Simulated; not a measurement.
# Geometry relaxation of Al8In16HN24 (part 1 of 4)

System: Al8In16HN24 (defect cell, 49 atoms in the cell).
Method: DFT PBE, scalar-relativistic, plane waves, PAW, spin-polarised.

The structure derives from a Materials Project entry. It belongs to a series of runs on one base structure; here: H interstitial, charge +0, atoms relaxed at the host's cell.

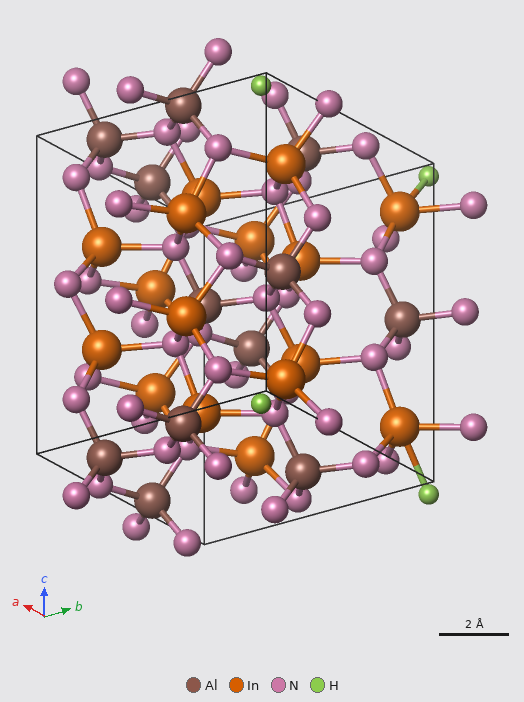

Figure 1. The starting structure (ball-and-stick view of the cell of the calculation, seen at an oblique angle; bonded neighbours outside the cell are drawn too). An atom can appear more than once, as a periodic image.

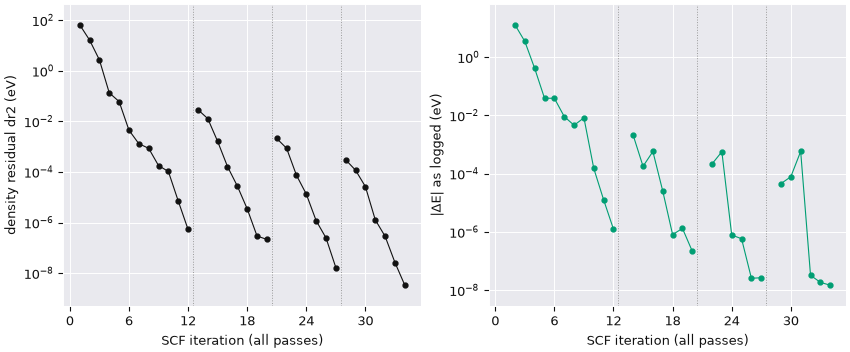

Figure 2. Convergence of the self-consistent field: density residual dr2 and size of the energy change against the SCF iteration. The dotted lines part the SCF passes of the relaxation: geometry steps, rejected trials and re-solves on a re-selected basis. The passes take 12, 8, 7 and 7 iterations.

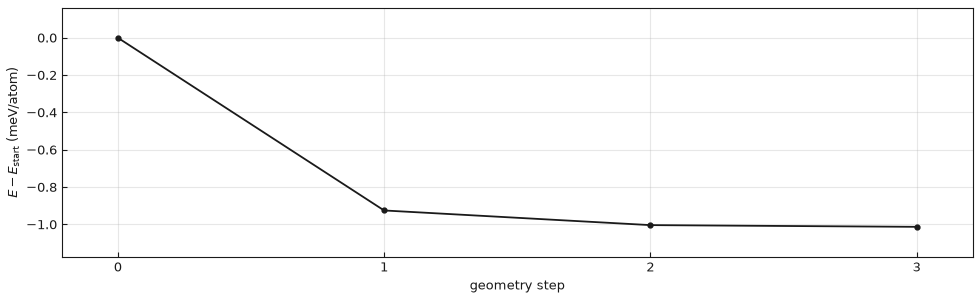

Figure 3. Progress of the relaxation, step by step (the first geometry is step 0 here and step 1 in the log).

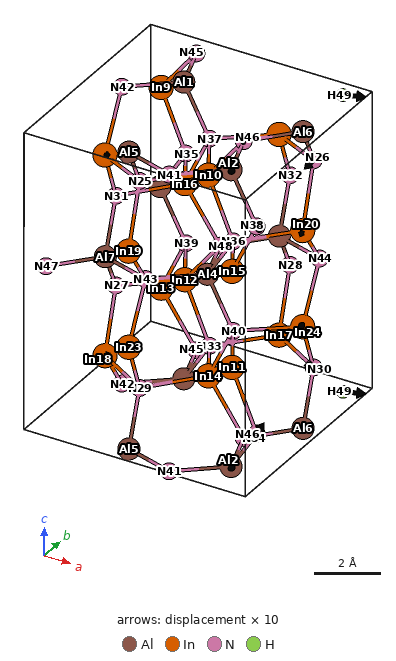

Figure 4. The starting structure with the displacements as black arrows, magnified 10 times (ball-and-stick view of the cell of the calculation, seen at an oblique angle). After 3 geometry steps the energy has fallen by 1.0 meV per atom. The largest force component goes from 0.29 to 0.014 eV/Å. The largest move is that of H49, 0.075 Å. By element the largest moves are H 0.075 Å, N 0.045 Å, Al 0.025 Å, In 0.023 Å. The lattice vectors keep their values. Distances before and after: In13–H49 2.192 → 2.137 Å, In13–N30 2.193 → 2.226 Å, In13–N34 2.181 → 2.202 Å, In11–N34 2.180 → 2.169 Å. Among the angles that change: Al2–N34–In13 116.3° → 113.3°, In9–H49–In13 98.9° → 101.7°, N26–In9–H49 61.5° → 63.8°. (Atoms are counted from 1 in the order of the input.)

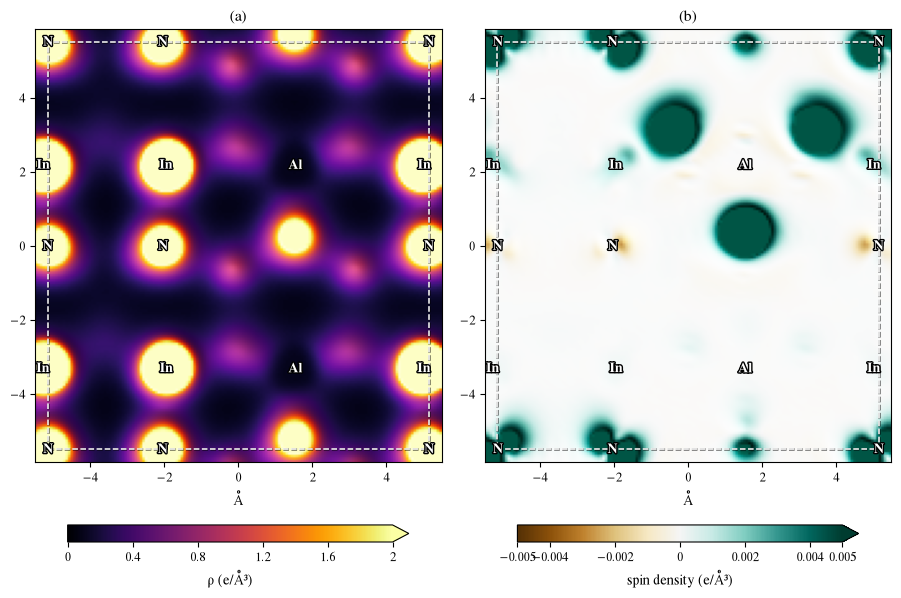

Figure 5. (a) valence pseudo-density; (b) magnetisation density (up minus down) on the (11̄0) plane of the calculation cell. Atoms in the plane: Al, In and N. In–N (2.19 Å): the density is about 0.54 e/Å³ at the midpoint. Away from the nuclei the density in this plane falls to 0.05 e/Å³ at its lowest. The largest spin moments sit on H: +0.4 μB in one cell of 49 atoms. The cell of the calculation (49 atoms) carries 1.0 μB net. In a PAW calculation such maps are meaningful between the atoms, not at the nuclei.

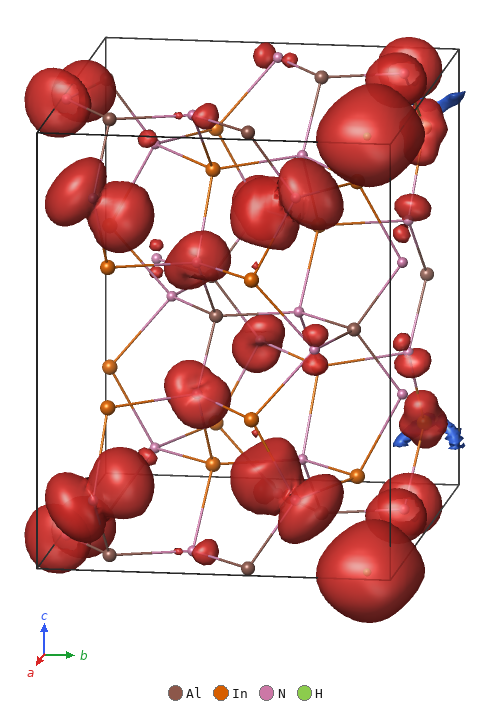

Figure 6. Isosurfaces of the magnetisation density (up minus down) at +0.004 (red) and −0.004 e/Å³ (blue), seen slightly off an axis. Sticks mark near contacts. The outline is the calculation cell. The largest spin moments sit on H: +0.4 μB in one cell of 49 atoms. The cell of the calculation (49 atoms) carries 1.0 μB net.

These pictures come from the run below.

Input file:
```yaml
crystal:
  lattice:
    - [0.0, 5.9227685421, -5.5002130738]
    - [0.0, -5.9227685421, -5.5002130738]
    - [-10.2906625441, 0.0, 0.0]
  atoms:
    - { symbol: Al, position: [0.3348183115, 0.6759603477, 0.0] }
    - { symbol: Al, position: [0.8348183115, 0.1759603477, 0.0], spin: 0.111 }
    - { symbol: Al, position: [0.0848183115, 0.9259603477, 0.5] }
    - { symbol: Al, position: [0.5848183115, 0.4259603477, 0.5] }
    - { symbol: Al, position: [0.4259603477, 0.0848183115, 0.0] }
    - { symbol: Al, position: [0.9259603477, 0.5848183115, 0.0] }
    - { symbol: Al, position: [0.1759603477, 0.3348183115, 0.5] }
    - { symbol: Al, position: [0.6759603477, 0.8348183115, 0.5] }
    - { symbol: In, position: [0.093134492, 0.9196158399, 0.8381050558], spin: 0.111 }
    - { symbol: In, position: [0.593134492, 0.4196158399, 0.8381050558] }
    - { symbol: In, position: [0.843134492, 0.1696158399, 0.3381050558] }
    - { symbol: In, position: [0.343134492, 0.6696158399, 0.3381050558] }
    - { symbol: In, position: [0.093134492, 0.9196158399, 0.1618949442], spin: 0.111 }
    - { symbol: In, position: [0.593134492, 0.4196158399, 0.1618949442] }
    - { symbol: In, position: [0.843134492, 0.1696158399, 0.6618949442] }
    - { symbol: In, position: [0.343134492, 0.6696158399, 0.6618949442] }
    - { symbol: In, position: [0.6696158399, 0.843134492, 0.1618949442] }
    - { symbol: In, position: [0.1696158399, 0.343134492, 0.1618949442] }
    - { symbol: In, position: [0.4196158399, 0.093134492, 0.6618949442] }
    - { symbol: In, position: [0.9196158399, 0.593134492, 0.6618949442] }
    - { symbol: In, position: [0.6696158399, 0.843134492, 0.8381050558] }
    - { symbol: In, position: [0.1696158399, 0.343134492, 0.8381050558] }
    - { symbol: In, position: [0.4196158399, 0.093134492, 0.3381050558] }
    - { symbol: In, position: [0.9196158399, 0.593134492, 0.3381050558] }
    - { symbol: "N", position: [0.3982357776, 0.2163768013, 0.8489272206] }
    - { symbol: "N", position: [0.8982357776, 0.7163768013, 0.8489272206], spin: 0.111 }
    - { symbol: "N", position: [0.1482357776, 0.4663768013, 0.3489272206] }
    - { symbol: "N", position: [0.6482357776, 0.9663768013, 0.3489272206] }
    - { symbol: "N", position: [0.3982357776, 0.2163768013, 0.1510727794] }
    - { symbol: "N", position: [0.8982357776, 0.7163768013, 0.1510727794], spin: 0.111 }
    - { symbol: "N", position: [0.1482357776, 0.4663768013, 0.6510727794] }
    - { symbol: "N", position: [0.6482357776, 0.9663768013, 0.6510727794] }
    - { symbol: "N", position: [0.4663768013, 0.6482357776, 0.1510727794] }
    - { symbol: "N", position: [0.9663768013, 0.1482357776, 0.1510727794], spin: 0.111 }
    - { symbol: "N", position: [0.2163768013, 0.8982357776, 0.6510727794] }
    - { symbol: "N", position: [0.7163768013, 0.3982357776, 0.6510727794] }
    - { symbol: "N", position: [0.4663768013, 0.6482357776, 0.8489272206] }
    - { symbol: "N", position: [0.9663768013, 0.1482357776, 0.8489272206], spin: 0.111 }
    - { symbol: "N", position: [0.2163768013, 0.8982357776, 0.3489272206] }
    - { symbol: "N", position: [0.7163768013, 0.3982357776, 0.3489272206] }
    - { symbol: "N", position: [0.6471011999, 0.0153943193, 0.0], spin: 0.111 }
    - { symbol: "N", position: [0.1471011999, 0.5153943193, 0.0] }
    - { symbol: "N", position: [0.3971011999, 0.2653943193, 0.5] }
    - { symbol: "N", position: [0.8971011999, 0.7653943193, 0.5] }
    - { symbol: "N", position: [0.2653943193, 0.8971011999, 0.0] }
    - { symbol: "N", position: [0.7653943193, 0.3971011999, 0.0] }
    - { symbol: "N", position: [0.0153943193, 0.1471011999, 0.5] }
    - { symbol: "N", position: [0.5153943193, 0.6471011999, 0.5] }
    - { symbol: H, position: [0.9166666667, 0.9166666667, 0.0], spin: 0.111 }
  host:
    lattice:
      - [5.1453312721, -2.961384271, 0.0]
      - [5.1453312721, 2.961384271, 0.0]
      - [0.0, 0.0, 5.5002130738]
    atoms:
      - { symbol: Al, position: [0.3411420363, 0.6588579637, 0.9892213408] }
      - { symbol: Al, position: [0.6588579637, 0.3411420363, 0.4892213408] }
      - { symbol: In, position: [0.9883762921, 0.3354135963, 0.9872496681] }
      - { symbol: In, position: [0.6645864037, 0.0116237079, 0.9872496681] }
      - { symbol: In, position: [0.0116237079, 0.6645864037, 0.4872496681] }
      - { symbol: In, position: [0.3354135963, 0.9883762921, 0.4872496681] }
      - { symbol: "N", position: [0.9692138032, 0.3329317556, 0.3853874211] }
      - { symbol: "N", position: [0.6670682444, 0.0307861968, 0.3853874211] }
      - { symbol: "N", position: [0.0307861968, 0.6670682444, 0.8853874211] }
      - { symbol: "N", position: [0.3329317556, 0.9692138032, 0.8853874211] }
      - { symbol: "N", position: [0.3682931194, 0.6317068806, 0.3375044807] }
      - { symbol: "N", position: [0.6317068806, 0.3682931194, 0.8375044807] }
basis:
  ecutwfc: 420
  xc_grid: 2
kpoints:
  mp_grid: { grid: [2, 2, 2], shift: [0.5, 0.5, 0.5] }
hamiltonian:
  xc: pbe
scf:
  occupations: { method: gaussian, width: 0.01 }
output:
  forces: true
  stress: false
  eigenvalues: true
  populations: true
  charged_corrections:
    defect_position: [0.91666667, 0.91666667, 0.0]
    epsilon: [[11.8187, 0.0, 0.0], [0.0, 11.7905, 0.0], [0.0, 0.0, 13.4991]]
  write_density: true
  write_potential: true
  elf: true
  volumetric_format: npy
magnetization:
  spin_polarized: true
relax:
  adjacent_minimum: "off"
  f_tol: 0.025
  max_steps: 45
```

Run as:
```bash
dft run input.yaml --threads 4 --pin off --max-ram 10240MiB --backend cpu --events-out ev --progress --plain --runs-dir out
```

The program's output:
```
Engine: dft, x86_64-unknown-linux-gnu
Pseudopotentials: kind: paw
Pseudopotential: Al, paw, valence charge 3, recommended cutoff 420 eV (normal), Al.paw
Pseudopotential: In, paw, valence charge 13, recommended cutoff 420 eV (normal), In.paw
Pseudopotential: N, paw, valence charge 5, recommended cutoff 420 eV (normal), N.paw
Pseudopotential: H, paw, valence charge 1, recommended cutoff 420 eV (normal), H.paw
Functional definition: PBE
  parameter kappa = 0.804
  parameter beta = 0.06672455060314922
  exchange = pbe_x(kappa = kappa, mu = beta*pi^2/3)
  correlation = pbe_c(beta = beta)
Crystal: 49 atoms, lattice volume = 670.467 Å³
Basis set: ecut = 420 eV, 13071 PW (Γ), exchange–correlation on 120×120×144 points (8 copies of the dense FFT grid, shifted against one another)
Bands: 226, of which v1, the nominal top of the filled ones, is band 177 counted from 1 (176 counted from 0)
Symmetry: 2 space group operations
Space group: Pm (ITA 6), of the structure as read, at distance tolerance 8.8e-5 Å
Magnetic group: BNS 6.18 (UNI 25), of the structure as read, at distance tolerance 8.8e-5 Å
k-points: 2 of 8 (time reversal used)
Non-local potential: Al, projectors of the file, l = 0: 2, l = 1: 2, l = 2: 1
Non-local potential: In, projectors of the file, l = 0: 2, l = 1: 2, l = 2: 2, l = 3: 2
Non-local potential: N, projectors of the file, l = 0: 2, l = 1: 2, l = 2: 1
Non-local potential: H, projectors of the file, l = 0: 2, l = 1: 1
PAW form: soft (Blöchl's): semilocal exchange-correlation on the pseudo side does not see the compensation charge
PAW one-centre angular grid: Al, 110 points (default); XC on 64 Gauss nodes
PAW one-centre angular grid: In, 590 points (default); XC on 64 Gauss nodes
PAW one-centre angular grid: N, 110 points (default); XC on 64 Gauss nodes
PAW one-centre angular grid: H, 110 points (default); XC on 64 Gauss nodes
Initial density: superposition of atomic densities (chi_scale 0.1, normalization cell, long waves kept (reshape's long-wave potential 0.07 eV rms))
Starting moments: Σ|m| = 0.999 μB on 9 of 49 sites
Initial wavefunctions: pseudopotential atomic-orbital guess
Functional: x = pbe(κ = 0.804, μ = 0.2195149727645171), c = pbe(β = 0.06672455060314922)
SCF iter   1: F=—  HF=-103129.445709 eV  |F-HF|=—  |Δ(HF+E_count)|=         —  Δρ=4.47e-2 (↑4.47e-2 ↓4.47e-2)  dr2=6.64e1  dr2_m=1.36e-1  M=1.000 μB ∫|m|=1.046 μB  β_m=0.30  ethr=3.10e-3  ⟨swp⟩=6.0  Hψ=3363  notcnv=0  defer=16
preconditioner: auto → Resta (q_TF=auto, 2.452 Å⁻¹)  ε∞=4.3  [insulator: Δε(μ)=0.231 eV  Ē_g=14.886 eV  σ=0.010 eV  W_gap=1.00  n_scr=164 (ndim 8)  ℏωp=26.9 eV  f_vac=0.000  D(μ)=0.00/eV (n_scr^D=0)  ε∞_Penn≈4.3]
spin=Collinear: Resta preconditioning applied to the charge; magnetization (m = ρ↑ − ρ↓) channel mixes plain (no charge-response kernel on spin).
SCF iter   2: F=—  HF=-103116.425109 eV  |F-HF|=—  |Δ(HF+E_count)|=    1.30e1  Δρ=2.41e-2 (↑2.41e-2 ↓2.39e-2)  dr2=1.66e1  dr2_m=7.25e-2  M=1.000 μB ∫|m|=1.051 μB  β_m=0.30  ethr=3.10e-3  ⟨swp⟩=2.0  Hψ=1362  notcnv=0  defer=174
SCF iter   3: F=—  HF=-103112.927669 eV  |F-HF|=—  |Δ(HF+E_count)|=    3.50e0  Δρ=1.35e-2 (↑1.35e-2 ↓1.33e-2)  dr2=2.72e0  dr2_m=3.87e-2  M=1.000 μB ∫|m|=1.056 μB  β_m=0.30  ethr=3.10e-3  ⟨swp⟩=2.5  Hψ=1119  notcnv=0  defer=174
SCF iter   4: F=—  HF=-103112.512770 eV  |F-HF|=—  |Δ(HF+E_count)|=   4.15e-1  Δρ=3.28e-3 (↑3.09e-3 ↓3.28e-3)  dr2=1.35e-1  dr2_m=2.32e-2  M=1.000 μB ∫|m|=1.064 μB  β_m=0.30  ethr=7.72e-4  ⟨swp⟩=3.0  Hψ=1770  notcnv=0  defer=174
SCF iter   5: F=—  HF=-103112.552018 eV  |F-HF|=—  |Δ(HF+E_count)|=   3.92e-2  Δρ=2.50e-3 (↑2.29e-3 ↓2.50e-3)  dr2=6.13e-2  dr2_m=1.41e-2  M=1.000 μB ∫|m|=1.071 μB  β_m=0.30  ethr=3.83e-5  ⟨swp⟩=2.0  Hψ=900  notcnv=0  defer=174
SCF iter   6: F=—  HF=-103112.590992 eV  |F-HF|=—  |Δ(HF+E_count)|=   3.90e-2  Δρ=1.32e-3 (↑1.32e-3 ↓1.30e-3)  dr2=4.52e-3  dr2_m=9.21e-3  M=1.000 μB ∫|m|=1.076 μB  β_m=0.30  ethr=1.74e-5  ⟨swp⟩=3.0  Hψ=1377  notcnv=0  defer=174
SCF iter   7: F=—  HF=-103112.600209 eV  |F-HF|=—  |Δ(HF+E_count)|=   9.22e-3  Δρ=9.98e-4 (↑9.95e-4 ↓9.98e-4)  dr2=1.32e-3  dr2_m=5.74e-3  M=1.000 μB ∫|m|=1.081 μB  β_m=0.30  ethr=1.28e-6  ⟨swp⟩=2.5  Hψ=1046  notcnv=0  defer=174
Mixer restart at iter 7: flushing history
spin-set hold released at iteration 7 (site moments contracting): the magnetisation degrees of freedom join the quasi-Newton model from the next iteration; the mixer history was flushed
SCF iter   8: F=—  HF=-103112.604833 eV  |F-HF|=—  |Δ(HF+E_count)|=   4.62e-3  Δρ=8.01e-4 (↑7.66e-4 ↓8.01e-4)  dr2=8.66e-4  dr2_m=3.56e-3  M=1.000 μB ∫|m|=1.085 μB  β_m=0.64  ethr=3.74e-7  ⟨swp⟩=2.5  Hψ=1113  notcnv=0  defer=174
SCF iter   9: F=—  HF=-103112.613155 eV  |F-HF|=—  |Δ(HF+E_count)|=   8.32e-3  Δρ=1.24e-4 (↑1.01e-4 ↓1.24e-4)  dr2=1.80e-4  dr2_m=5.33e-5  M=1.000 μB ∫|m|=1.099 μB  β_m=0.80  ethr=2.45e-7  ⟨swp⟩=3.0  Hψ=1761  notcnv=0  defer=174
SCF iter  10: F=—  HF=-103112.613307 eV  |F-HF|=—  |Δ(HF+E_count)|=   1.52e-4  Δρ=5.84e-5 (↑5.49e-5 ↓5.84e-5)  dr2=1.05e-4  dr2_m=1.12e-6  M=1.000 μB ∫|m|=1.100 μB  β_m=0.70  ethr=5.09e-8  ⟨swp⟩=3.0  Hψ=1609  notcnv=0  defer=173
SCF iter  11: F=—  HF=-103112.613294 eV  |F-HF|=—  |Δ(HF+E_count)|=   1.27e-5  Δρ=2.15e-5 (↑2.15e-5 ↓1.76e-5)  dr2=7.19e-6  dr2_m=4.36e-7  M=1.000 μB ∫|m|=1.100 μB  β_m=0.75  ethr=4.43e-9  ⟨swp⟩=16.2  Hψ=8184  notcnv=0
SCF iter  12: F=-103112.613296 eV  HF=-103112.613296 eV  |F-HF|=2.25e-7  |Δ(HF+E_count)|=   1.25e-6  Δρ=5.24e-6 (↑5.24e-6 ↓4.80e-6)  dr2=5.35e-7  dr2_m=2.80e-8  M=1.000 μB ∫|m|=1.099 μB  ethr=2.04e-9  ⟨swp⟩=9.2  Hψ=5994  notcnv=0
SCF 1 converged in 12 iterations: F = -103112.613296 eV  dr2 = 5.35e-7
  greatest PAW one-centre occupation: 0.985 electrons in one spin orbital (limit 2), on the In atom at site 8 (counted from 0), in its partial waves of l = 2
relax step   1: F+E_penalty+E_count = -103112.61329573 eV  Δ(F+E_penalty+E_count) = +0.000e0 eV  max|allowed force component| = 2.856e-1 eV/Å  Δτ_max = 0.0000 Å  (12 SCF iters, dr2 threshold 1.56e-5 eV, accepted)
Initial density: handed on by an earlier stage of this run
Starting moments: Σ|m| = 0.999 μB on 9 of 49 sites; this step starts from the density that it was given
Initial wavefunctions: those handed on with the density
iter 1 solved again at ethr=8.11e-6 eV; its pass at ethr=3.10e-3 eV (dr2=2.86e-2 eV) is discarded
```

The PBE relaxation behind this (49 atoms in its input) needed 93 s of wall time on 4 threads of Intel Xeon Platinum 8488C (Sapphire Rapids), with a peak memory of 3 GiB. The machine was shared with other jobs. The program was a development build.
